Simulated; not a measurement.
**GaP: geometry relaxation**

System: GaP (4 atoms in the cell).
Method: DFT PBE, scalar-relativistic, plane waves, PAW, no spin polarisation.

The structure comes from a database or a generator, so it may or may not be a known phase. Figures and captions count atoms from 1; the log counts them from 0 in places.

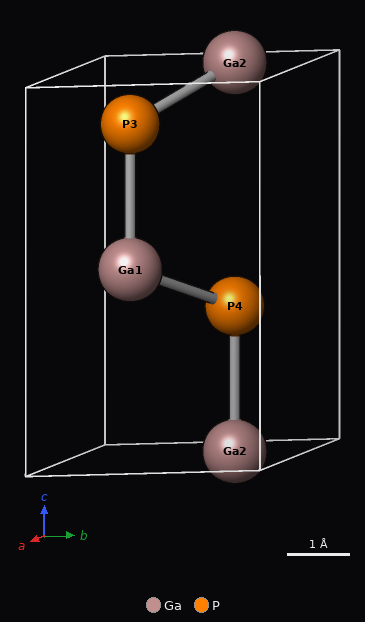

Fig. 1: The starting structure (ball-and-stick view of the cell of the calculation, seen slightly off an axis; atoms are numbered from 1 in the order of the input). Near neighbours in the crystal (not all of them lie inside the picture): Ga has 4 P at 2.38 to 2.39 Å; P has 4 Ga at 2.38 to 2.39 Å.

**Summary**

```json
{"quantity": "outcome", "value": "converged"}
{"quantity": "space group (tolerance 0.01 Å)", "value": "P6₃mc (186)"}
{"quantity": "electrons treated", "value": "36"}
{"quantity": "free energy", "value": "−9079.0825 eV"}
{"quantity": "Fermi energy", "value": "6.800 eV"}
{"quantity": "gap on the k-point mesh", "value": "1.29 eV"}
{"quantity": "pressure", "value": "0.00 GPa"}
{"quantity": "final volume", "value": "83.45 Å³"}
{"quantity": "largest force (length of the vector) at the end", "value": "under 0.001 eV/Å"}
{"quantity": "final cell", "value": "a = 3.882 Å, b = 3.882 Å, c = 6.395 Å, α = 90.00°, β = 90.00°, γ = 120.00°"}
{"quantity": "hardware", "value": "1 thread of AMD EPYC (Zen 3), 189 GiB of memory available, shared host"}
{"quantity": "wall time", "value": "1.7 min"}
{"quantity": "peak memory", "value": "0.4 GiB"}
```

**Input**
```yaml
crystal:
  lattice:
    - [3.8810974776, 2.9e-09, 0.0]
    - [-1.9405487413, 3.3611290087, 0.0]
    - [0.0, 0.0, 6.3938253856]
  atoms:
    - { symbol: Ga, position: [0.6666666667, 0.3333333333, 0.4999503423] }
    - { symbol: Ga, position: [0.3333333333, 0.6666666667, -4.96577e-05] }
    - { symbol: P, position: [0.6666666667, 0.3333333333, 0.8740496677] }
    - { symbol: P, position: [0.3333333333, 0.6666666667, 0.3740496677] }
basis:
  ecutwfc: 420
kpoints:
  mp_grid: { grid: [12, 12, 4] }
hamiltonian:
  xc: pbe
scf:
  occupations: { method: fixed }
output:
  forces: true
  stress: true
  eigenvalues: true
  write_density: true
  write_potential: true
  elf: true
  volumetric_format: npy
relax:
  adjacent_minimum: "off"
  f_tol: 0.001
  max_steps: 60
  cell: { stress_tol: 0.01 }
```

Launch command:
```bash
dft run input.yaml --threads 1 --pin off --max-ram 2560MiB --backend cpu --events-out ev --progress --plain --runs-dir out
```

**The program's output**
```
Engine: dft, x86_64-unknown-linux-gnu
Pseudopotentials: kind: paw
Pseudopotential: Ga, paw, valence charge 13, recommended cutoff 420 eV (normal), Ga.paw
Pseudopotential: P, paw, valence charge 5, recommended cutoff 420 eV (normal), P.paw
Functional definition: PBE
  parameter kappa = 0.804
  parameter beta = 0.06672455060314922
  exchange = pbe_x(kappa = kappa, mu = beta*pi^2/3)
  correlation = pbe_c(beta = beta)
Crystal: 4 atoms, lattice volume = 83.407 Å³
Basis set: ecut = 420 eV, 1665 PW (Γ), exchange–correlation on 54×54×90 points (8 copies of the dense FFT grid, shifted against one another)
Bands: 22, of which v1, the nominal top of the filled ones, is band 18 counted from 1 (17 counted from 0)
Symmetry: 12 space group operations
Space group: P63mc (ITA 186), of the structure as read, at distance tolerance 4.4e-5 Å
k-points: 57 of 576 (time reversal used)
Non-local potential: Ga, projectors of the file, l = 0: 2, l = 1: 2, l = 2: 3, l = 3: 1
Non-local potential: P, projectors of the file, l = 0: 2, l = 1: 2, l = 2: 2
PAW form: soft (Blöchl's): semilocal exchange-correlation on the pseudo side does not see the compensation charge
PAW one-centre angular grid: Ga, 590 points (default); XC on 64 Gauss nodes
PAW one-centre angular grid: P, 110 points (default); XC on 64 Gauss nodes
Initial density: superposition of atomic densities (neutral atoms: chi_scale 0, normalization atom), corrected by the library's trained network
Initial wavefunctions: pseudopotential atomic-orbital guess
Functional: x = pbe(κ = 0.804, μ = 0.2195149727645171), c = pbe(β = 0.06672455060314922)
SCF iter   1: F=—  HF=-9079.085546 eV  |F-HF|=—  |Δ(HF+E_count)|=         —  Δρ=1.43e-3  dr2=2.59e-3  ethr=1.77e-3  ⟨swp⟩=5.1  Hψ=5276  notcnv=0  defer=107
preconditioner: auto → Resta (q_TF=auto, 2.372 Å⁻¹)  ε∞=4.1  [insulator: Δε(μ)=1.277 eV  Ē_g=13.810 eV  n_scr=22 (ndim 8)  ℏωp=24.4 eV  f_vac=0.026  ε∞_Penn≈4.1]
SCF iter   2: F=—  HF=-9079.082492 eV  |F-HF|=—  |Δ(HF+E_count)|=   3.05e-3  Δρ=9.01e-4  dr2=5.76e-4  ethr=7.20e-6  ⟨swp⟩=2.9  Hψ=3040  notcnv=0  defer=112
SCF iter   3: F=—  HF=-9079.082385 eV  |F-HF|=—  |Δ(HF+E_count)|=   1.07e-4  Δρ=3.57e-4  dr2=1.63e-4  ethr=1.60e-6  ⟨swp⟩=2.0  Hψ=2396  notcnv=0  defer=111
SCF iter   4: F=—  HF=-9079.082448 eV  |F-HF|=—  |Δ(HF+E_count)|=   6.30e-5  Δρ=1.69e-4  dr2=3.58e-5  ethr=4.52e-7  ⟨swp⟩=2.0  Hψ=1500  notcnv=0  defer=100
SCF iter   5: F=—  HF=-9079.082474 eV  |F-HF|=—  |Δ(HF+E_count)|=   2.58e-5  Δρ=5.02e-5  dr2=2.49e-6  ethr=9.94e-8  ⟨swp⟩=3.0  Hψ=2292  notcnv=0  defer=99
SCF iter   6: F=-9079.082477 eV  HF=-9079.082477 eV  |F-HF|=3.88e-8  |Δ(HF+E_count)|=   2.92e-6  Δρ=6.54e-6  dr2=5.02e-8  ethr=2.78e-10  ⟨swp⟩=14.1  Hψ=11506  notcnv=0
SCF 1 converged in 6 iterations: F = -9079.082477 eV  dr2 = 5.02e-8
  greatest PAW one-centre occupation: 0.994 electrons in one spin orbital (limit 2), on the Ga atom at site 1 (counted from 0), in its partial waves of l = 2
relax step   1: F+E_penalty+E_count = -9079.08247712 eV  Δ(F+E_penalty+E_count) = +0.000e0 eV  max|allowed force component| = 3.942e-4 eV/Å  Δτ_max = 0.0000 Å  P = +0.039 GPa  Ω = 83.407 Å³  (6 SCF iters, dr2 threshold 1.00e-7 eV, accepted)
Crystal: 4 atoms, lattice volume = 83.437 Å³
Initial density: handed on by an earlier stage of this run
Initial wavefunctions: those handed on with the density
iter 1 solved again at ethr=1.92e-9 eV; its pass at ethr=3.10e-3 eV (dr2=6.90e-7 eV) is discarded
SCF iter   1: F=—  HF=-9079.082467 eV  |F-HF|=—  |Δ(HF+E_count)|=         —  Δρ=2.30e-5  dr2=6.81e-7  ethr=1.92e-9  ⟨swp⟩=2.1  Hψ=5819  notcnv=0
preconditioner: auto → Resta (q_TF=auto, 2.372 Å⁻¹)  ε∞=4.1  [insulator: Δε(μ)=1.287 eV  Ē_g=13.799 eV  n_scr=22 (ndim 8)  ℏωp=24.4 eV  f_vac=0.024  ε∞_Penn≈4.1]
SCF iter   2: F=—  HF=-9079.082475 eV  |F-HF|=—  |Δ(HF+E_count)|=   7.15e-6  Δρ=1.25e-5  dr2=2.15e-7  ethr=1.89e-9  ⟨swp⟩=2.7  Hψ=2090  notcnv=0
SCF iter   3: F=—  HF=-9079.082475 eV  |F-HF|=—  |Δ(HF+E_count)|=   6.44e-8  Δρ=5.99e-6  dr2=3.05e-8  ethr=5.97e-10  ⟨swp⟩=2.1  Hψ=2201  notcnv=0
SCF iter   4: F=—  HF=-9079.082475 eV  |F-HF|=—  |Δ(HF+E_count)|=   6.44e-9  Δρ=2.10e-6  dr2=5.63e-9  ethr=8.46e-11  ⟨swp⟩=2.0  Hψ=2280  notcnv=0
SCF iter   5: F=-9079.082475 eV  HF=-9079.082475 eV  |F-HF|=7.82e-10  |Δ(HF+E_count)|=   7.04e-9  Δρ=6.27e-7  dr2=3.46e-10  ethr=1.33e-11  ⟨swp⟩=9.8  Hψ=8992  notcnv=0
SCF 2 converged in 5 iterations: F = -9079.082475 eV  dr2 = 3.46e-10
  greatest PAW one-centre occupation: 0.994 electrons in one spin orbital (limit 2), on the Ga atom at site 0 (counted from 0), in its partial waves of l = 2
relax step   2: F+E_penalty+E_count = -9079.08247471 eV  Δ(F+E_penalty+E_count) = +2.406e-6 eV  max|allowed force component| = 1.735e-4 eV/Å  Δτ_max = 0.0001 Å  P = +0.011 GPa  Ω = 83.437 Å³  energy of the carried Pulay correction = -7.323e-6 eV  (5 SCF iters, dr2 threshold 4.80e-9 eV, accepted)
Crystal: 4 atoms, lattice volume = 83.450 Å³
iter 1 solved again at ethr=2.21e-10 eV; its pass at ethr=3.10e-3 eV (dr2=7.97e-8 eV) is discarded
SCF iter   1: F=—  HF=-9079.082465 eV  |F-HF|=—  |Δ(HF+E_count)|=         —  Δρ=8.50e-6  dr2=7.66e-8  ethr=2.21e-10  ⟨swp⟩=3.0  Hψ=5977  notcnv=0
preconditioner: auto → Resta (q_TF=auto, 2.372 Å⁻¹)  ε∞=4.1  [insulator: Δε(μ)=1.286 eV  Ē_g=13.798 eV  n_scr=22 (ndim 8)  ℏωp=24.4 eV  f_vac=0.024  ε∞_Penn≈4.1]
SCF iter   2: F=—  HF=-9079.082472 eV  |F-HF|=—  |Δ(HF+E_count)|=   7.21e-6  Δρ=4.68e-6  dr2=2.37e-8  ethr=2.13e-10  ⟨swp⟩=2.0  Hψ=1480  notcnv=0
SCF iter   3: F=—  HF=-9079.082472 eV  |F-HF|=—  |Δ(HF+E_count)|=  9.68e-10  Δρ=1.38e-6  dr2=1.76e-9  ethr=6.59e-11  ⟨swp⟩=3.0  Hψ=2316  notcnv=0
SCF iter   4: F=—  HF=-9079.082472 eV  |F-HF|=—  |Δ(HF+E_count)|=  4.55e-10  Δρ=6.76e-7  dr2=4.65e-10  ethr=1.03e-12  ⟨swp⟩=9.0  Hψ=8527  notcnv=0
SCF iter   5: F=-9079.082472 eV  HF=-9079.082472 eV  |F-HF|=9.46e-11  |Δ(HF+E_count)|=  2.36e-10  Δρ=2.39e-7  dr2=5.38e-11  ethr=1.03e-12  ⟨swp⟩=6.8  Hψ=6621  notcnv=0
SCF 3 converged in 5 iterations: F = -9079.082472 eV  dr2 = 5.38e-11
relax step   3: F+E_penalty+E_count = -9079.08247212 eV  Δ(F+E_penalty+E_count) = +2.589e-6 eV  max|allowed force component| = 4.315e-5 eV/Å  Δτ_max = 0.0000 Å  P = -0.000 GPa  Ω = 83.450 Å³  energy of the carried Pulay correction = -1.035e-5 eV  (5 SCF iters, dr2 threshold 3.72e-10 eV, accepted)
Initial wavefunctions: pseudopotential atomic-orbital guess (no wavefunctions were taken with the density)
iter 1 solved again at ethr=5.19e-7 eV; its pass at ethr=3.10e-3 eV (dr2=1.87e-4 eV) is discarded
SCF iter   1: F=—  HF=-9079.082477 eV  |F-HF|=—  |Δ(HF+E_count)|=         —  Δρ=1.83e-6  dr2=1.54e-9  ethr=5.19e-7  ⟨swp⟩=3.1  Hψ=8384  notcnv=0  defer=112
eigensolver tolerance schedule: the retry pair's looser diagonalisation over-reported the residual by 121220.79 of it (diagonalisation noise at an unbounded share of the residual, at the tolerance the schedule requests for it); recorded, not acted on — ethr = c·dr2/N_el stays at c = 1.0e-1
SCF iter   2: F=—  HF=-9079.082485 eV  |F-HF|=—  |Δ(HF+E_count)|=   7.72e-6  Δρ=2.49e-6  dr2=2.89e-9  ethr=4.28e-12  ⟨swp⟩=4.1  Hψ=3596  notcnv=0  defer=100
SCF iter   3: F=—  HF=-9079.082485 eV  |F-HF|=—  |Δ(HF+E_count)|=   1.66e-9  Δρ=1.30e-6  dr2=7.31e-10  ethr=4.28e-12  ⟨swp⟩=2.2  Hψ=2086  notcnv=0  defer=100
SCF iter   4: F=—  HF=-9079.082485 eV  |F-HF|=—  |Δ(HF+E_count)|=   1.46e-9  Δρ=2.34e-6  dr2=2.66e-9  ethr=2.03e-12  ⟨swp⟩=2.2  Hψ=2314  notcnv=0  defer=100  recentre
SCF iter   5: F=—  HF=-9079.082485 eV  |F-HF|=—  |Δ(HF+E_count)|=   1.68e-9  Δρ=6.88e-8  dr2=2.49e-12  ethr=2.03e-12  ⟨swp⟩=2.0  Hψ=2280  notcnv=0  defer=100
SCF iter   6: F=—  HF=-9079.082485 eV  |F-HF|=—  |Δ(HF+E_count)|=  1.27e-11  Δρ=9.28e-8  dr2=4.16e-12  ethr=1.00e-12  ⟨swp⟩=11.2  Hψ=7416  notcnv=0
SCF iter   7: F=-9079.082485 eV  HF=-9079.082485 eV  |F-HF|=0.00e0  |Δ(HF+E_count)|=    0.00e0  Δρ=3.62e-8  dr2=6.54e-13  ethr=1.00e-12  ⟨swp⟩=4.2  Hψ=5314  notcnv=0
SCF 4 converged in 7 iterations: F = -9079.082485 eV  dr2 = 6.54e-13
relax step   4: F+E_penalty+E_count = -9079.08248479 eV  Δ(F+E_penalty+E_count) = -1.267e-5 eV  max|allowed force component| = 4.175e-5 eV/Å  Δτ_max = 0.0000 Å  P = -0.000 GPa  Ω = 83.450 Å³  stress off target by 1.33e-3 GPa  SCF on the basis re-selected at this cell (its energy is not comparable with the rows above)  (7 SCF iters)
```

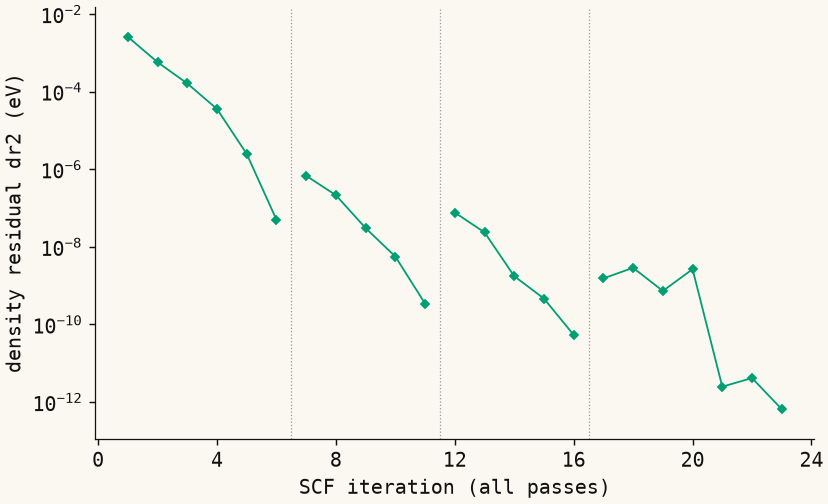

Fig. 2: Convergence of the self-consistent field: density residual dr2 against the SCF iteration. The dotted lines part the SCF passes of the relaxation: geometry steps, rejected trials and re-solves on a re-selected basis. The passes take 6, 5, 5 and 7 iterations.

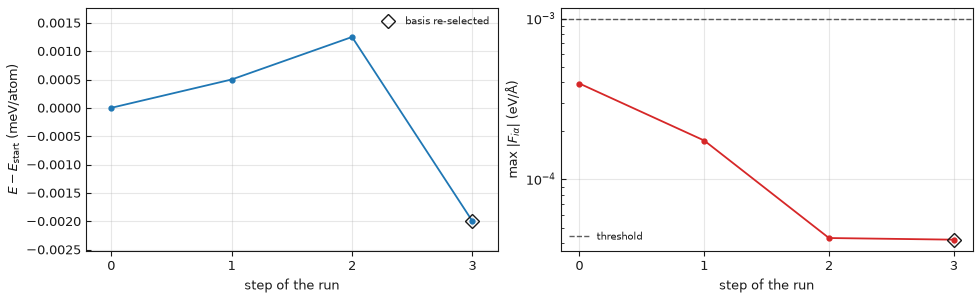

Fig. 3: Progress of the relaxation, step by step (the first geometry is step 0 here and step 1 in the log). After 2 geometry steps the energy has risen by next to nothing (0.0 meV per atom). The largest force component goes from 0.00039 to under 0.0001 eV/Å. The pressure goes from 0.04 to 0.00 GPa. The atoms keep their places (all moves are under 0.005 Å). The lattice vectors keep their values. The space group stays P6_3mc (No. 186). A last SCF at the same geometry on a re-selected plane-wave basis shifts the energy by next to nothing (0.0 meV per atom). (Atoms are counted from 1 in the order of the input.)

```
basis re-selected at this cell: Δ(F+E_penalty+E_count) = -1.267e-5 eV, ΔP = -0.000 GPa vs the last step (what re-selecting the basis moved, of the pressure what is left beyond the Pulay correction that the steps carried, after the strain that the cell walked since its last selection, with what the two solves' SCF thresholds leave and, on support functions, any second-order correction that the steps lacked; it is no measure of the basis error at this ecutwfc). This SCF's stress stands 1.33e-3 GPa from its target on what of the cell is left free (relax.cell.stress_tol is 1.00e-2 GPa) and its largest allowed force component is 4.18e-5 eV/Å (relax.f_tol is 1.00e-3 eV/Å): within both
SCF converged after 7 iterations
Free energy (F): -9079.082485 eV
Harris-Foulkes:  -9079.082485 eV  (|F-HF|=0.00e0)
Internal energy: -9079.082485 eV  (E = F + TS)
E sigma→0 (E₀):  -9079.082485 eV
Fermi energy:    6.800260 eV
--- Per-component energies (eV) ---
  E_band       = -127.592825
  E_kinetic    = 370.787441
  E_local      = -4446.370862  (includes V_loc(G=0)·N_el)
  E_nonlocal   = 917.739889
  E_hartree    = 2052.987904
  E_xc         = -260.596006
  E_vxc        = -236.792656  (∫ρ·V_xc dr)
  E_paw        = -5117.232043  (= ΣΔE_a)
  E_vpaw       = -838.932304  (= ΣTr[D̂ρ^β])
  E_aug_tail   = -0.000208  (compensation charges beyond the density's cutoff)
  E_ewald      = -2596.398600
  E_smearing   = -0.000000  (= −TS)
  E_closure    = -0.000000  (closes the sum)
  Σ components = -9079.082485   (vs F -9079.082485, Δ=0.00e0)
--- Forces (eV/Å), atoms counted from 1 ---
  atom   1  Ga     0.00000000     0.00000000     0.00004176
  atom   2  Ga    -0.00000000    -0.00000000     0.00004176
  atom   3  P     -0.00000000     0.00000000    -0.00004174
  atom   4  P      0.00000000    -0.00000000    -0.00004174
  max |Σ_I F_I| component: 2.65e-8 eV/Å
--- Stress (GPa, compression-positive) ---
       -0.001334      -0.000000       0.000000
       -0.000000      -0.001334       0.000000
        0.000000       0.000000       0.001207
  P = ⅓ Tr σ = -0.0005 GPa (-0.005 kbar)
--- Band table (eV; the first three rows and the last of 57) ---
  k-point 0: bands = ["-7.8524", "-7.7790", "-7.7751", "-7.7751", "-7.7620", "-7.7620", "-7.6974", "-7.6974", "-7.6791", "-7.6791", "-5.5710", "-3.6137", "0.2327", "5.6073", "5.6073", "6.6340", "6.8003", "6.8003", "8.0861", "8.3974", "10.4664", "10.4664"]
  k-point 1: bands = ["-7.8421", "-7.7904", "-7.7736", "-7.7736", "-7.7643", "-7.7643", "-7.6943", "-7.6943", "-7.6814", "-7.6814", "-5.3784", "-4.0720", "1.0511", "5.0175", "5.7488", "5.7488", "6.5801", "6.5801", "8.2845", "9.3162", "10.6738", "10.6738"]
  k-point 2: bands = ["-7.8168", "-7.8168", "-7.7694", "-7.7694", "-7.7694", "-7.7694", "-7.6874", "-7.6874", "-7.6874", "-7.6874", "-4.8316", "-4.8316", "2.8586", "2.8586", "6.1275", "6.1275", "6.1275", "6.1275", "8.8415", "8.8415", "11.2159", "11.2159"]
  k-point 56: bands = ["-7.8637", "-7.8637", "-7.7436", "-7.7436", "-7.7399", "-7.7399", "-7.6917", "-7.6917", "-7.6899", "-7.6899", "-2.9132", "-2.9132", "0.2508", "0.2508", "3.0025", "3.0025", "5.1293", "5.1293", "9.2457", "9.2457", "11.6371", "11.6371"]
--- Relaxed structure (3 steps of the walk, 3 accepted, 1 SCFs on fresh bases) ---
  F+E_penalty+E_count = -9079.08248479 eV   max|allowed force component| = 4.175e-5 eV/Å   (the final SCF, on the basis selected at the relaxed cell)
  cell:  # Å, volume = 83.4499 Å³
    - [3.8817260243505243, 2.893844232776926e-9, -4.276956926588892e-35]
    - [-1.940863014681405, 3.3616733461718047, 5.225106259071504e-35]
    - [-2.3486583322735213e-35, 3.5229874984102815e-35, 6.395069656917806]
  atoms:
    - { symbol: Ga, position: [0.6666666666666667, 0.3333333333333333, 0.49995402179329285] }
    - { symbol: Ga, position: [0.33333333333333337, 0.6666666666666667, -4.597820670719736e-5] }
    - { symbol: P, position: [0.6666666666666667, 0.3333333333333333, 0.8740459882067073] }
    - { symbol: P, position: [0.33333333333333337, 0.6666666666666667, 0.37404598820670726] }
```

**Trajectory as extended XYZ (Å, eV, eV/Å), 4 frames, from step=1 to step=4**
```
4
Lattice="3.8811 0.0000 0.0000 -1.9405 3.3611 0.0000 0.0000 0.0000 6.3938" Properties=species:S:1:pos:R:3:forces:R:3 step=1 energy=-9079.08248 pressure_GPa=0.04
Ga    1.9405    1.1204    3.1966    0.0000   0.0000   0.0004
Ga    0.0000    2.2408   -0.0003    0.0000   0.0000   0.0004
P     1.9405    1.1204    5.5885    0.0000   0.0000  -0.0004
P     0.0000    2.2408    2.3916    0.0000   0.0000  -0.0004
4
Lattice="3.8815 0.0000 0.0000 -1.9407 3.3614 0.0000 0.0000 0.0000 6.3950" Properties=species:S:1:pos:R:3:forces:R:3 step=2 energy=-9079.08247 pressure_GPa=0.01
Ga    1.9407    1.1205    3.1972    0.0000   0.0000  -0.0002
Ga    0.0000    2.2410   -0.0003    0.0000   0.0000  -0.0002
P     1.9407    1.1205    5.5895    0.0000   0.0000   0.0002
P     0.0000    2.2410    2.3920    0.0000   0.0000   0.0002
4
Lattice="3.8817 0.0000 0.0000 -1.9409 3.3617 0.0000 0.0000 0.0000 6.3951" Properties=species:S:1:pos:R:3:forces:R:3 step=3 energy=-9079.08247 pressure_GPa=-0.00
Ga    1.9409    1.1206    3.1972    0.0000   0.0000   0.0000
Ga    0.0000    2.2411   -0.0003    0.0000   0.0000   0.0000
P     1.9409    1.1206    5.5896    0.0000   0.0000   0.0000
P     0.0000    2.2411    2.3920    0.0000   0.0000   0.0000
4
Lattice="3.8817 0.0000 0.0000 -1.9409 3.3617 0.0000 0.0000 0.0000 6.3951" Properties=species:S:1:pos:R:3:forces:R:3 step=4 energy=-9079.08249 pressure_GPa=-0.00
Ga    1.9409    1.1206    3.1972    0.0000   0.0000   0.0000
Ga    0.0000    2.2411   -0.0003    0.0000   0.0000   0.0000
P     1.9409    1.1206    5.5896    0.0000   0.0000   0.0000
P     0.0000    2.2411    2.3920    0.0000   0.0000   0.0000
```

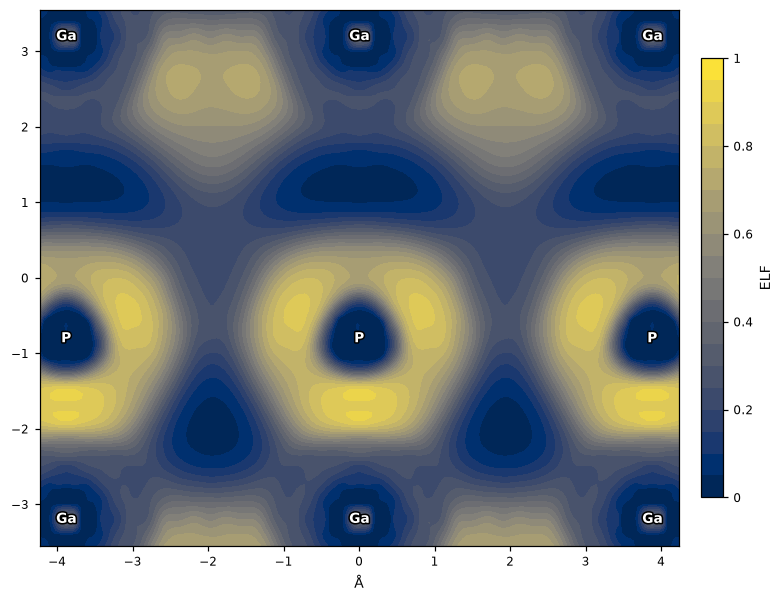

Fig. 4: ELF on the (010) plane of the conventional cell. The section cuts through Ga and P sites. Ga–P (2.39 Å): the ELF is about 0.75 at the midpoint. In a PAW calculation such maps are meaningful between the atoms, not at the nuclei.

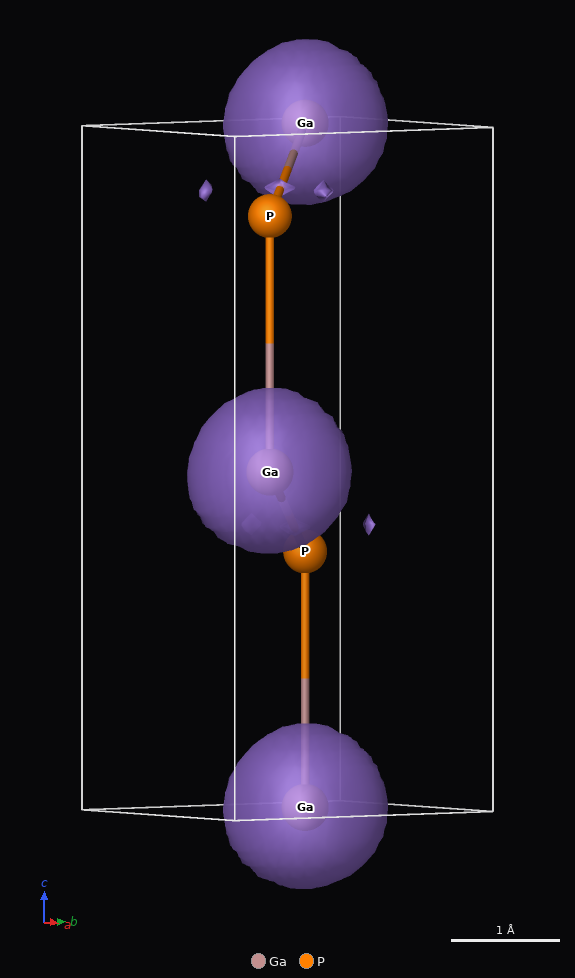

Fig. 5: Isosurface of the valence electron density at 0.8 e/Å³ (purple), seen at an oblique angle. Sticks mark near contacts. The outline is the cell set on symmetry axes. At this value the density breaks into separate islands; it holds about 50 % of the electrons treated as valence (semicore included). It is pinched off along the Ga–P (2.38 Å) contacts. On the grid the lowest density along these lines, outside the cores, is 0.51 e/Å³ (Ga–P, 2.38 Å).
